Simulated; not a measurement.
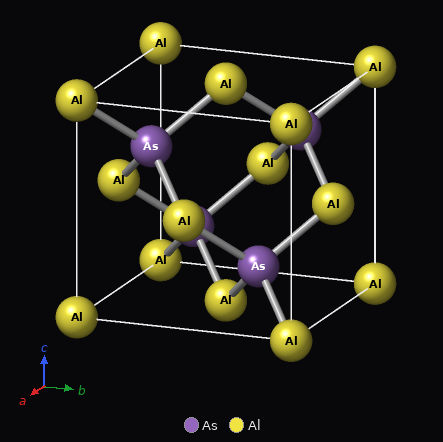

The crystal in a ball-and-stick representation, seen slightly off an axis. One drawn cell (a repeat of the simulation cell) is framed, with atoms on its boundary repeated.

- The stoichiometry is AlAs.
- Strictly the space group is I-4m2 (No. 119, within 0.01 Å). It is a distorted form of a face-centred cubic structure, space group F-43m (No. 216) within 0.25 Å: zinc blende (sphalerite type).
- Cell content 4 Al, 4 As; Z = 4.
- Each As atom has four Al in a tetrahedral arrangement around it. The coordination shell of Al holds four As in a tetrahedral arrangement.
- The bonds build a three-dimensional framework.

The initial geometry was a structure as deposited in the Crystallography Open Database. The cell was then strained or its atoms displaced on purpose. It was the input of a calculation with the program.

Run time: the PBEsol single point behind this (2 atoms in its input) needed 2.5 s (wall time) on one thread (processor not recorded). The program was a development build.
